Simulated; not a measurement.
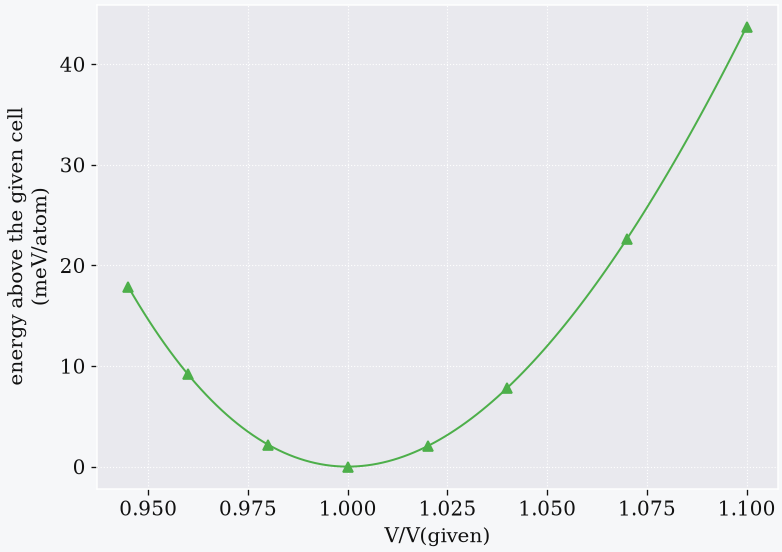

Plotted: energy above the given cell against V/V(given).

How it was computed, with an electronic-structure code: plane-wave density functional theory, PAW datasets, Gaussian smearing 0.05 eV: equation of state, the given cell scaled in volume with shape and atoms relaxed at each volume (as far as symmetry leaves them free); third-order Birch-Murnaghan fit. Level: PBE+U, collinear spin. Hubbard U_eff: Eu 6 eV. The state reached is ferromagnetic.

**For which of these solids was it computed?**
A. EuGe₃Pt, I4mm (No. 107), 20.9 Å³/atom
B. EuN, Fm-3m (No. 225), 15.9 Å³/atom
C. EuZnGe, P6_3/mmc (No. 194), 24.1 Å³/atom

A, EuGe₃Pt: energy above the given cell from 0.00 meV/atom to 43.74 meV/atom, V0 20.88 Å³/atom, B0 81.1 GPa. The others give: EuZnGe, energy above the given cell from 0.00 meV/atom to 28.89 meV/atom, V0 24.04 Å³/atom, B0 43.8 GPa; EuN, energy above the given cell from 0.00 meV/atom to 58.36 meV/atom, V0 15.92 Å³/atom, B0 142 GPa.

For EuGe₃Pt, limits of the calculation: filled bands differ between k-points; not tested for a lower state; state of the open shells carried from another run.

For EuN, limits of the calculation: filled bands differ between k-points; not tested for a lower state; orbital order may lower the symmetry, with an arbitrary axis; state of the open shells carried from another run.

For EuZnGe, limits of the calculation: filled bands differ between k-points; not tested for a lower state; state of the open shells carried from another run.

Cost: 24 of the runs behind this (inputs of 2 to 6 atoms) needed 9 s to 2.2 min of wall time each (median 37 s), on 2 to 4 threads of Arm Neoverse V1 or Arm Neoverse V2. For example: PBE+U single point (7 runs, 2 atoms), 9 to 14 s each on 2 threads; PBE+U fixed-volume relaxation (14 runs, 5 to 6 atoms), 29 s to 2.2 min each on 4 threads. This isn't a like-for-like benchmark. The hosts were shared, so the times are rough. The program was a development build.
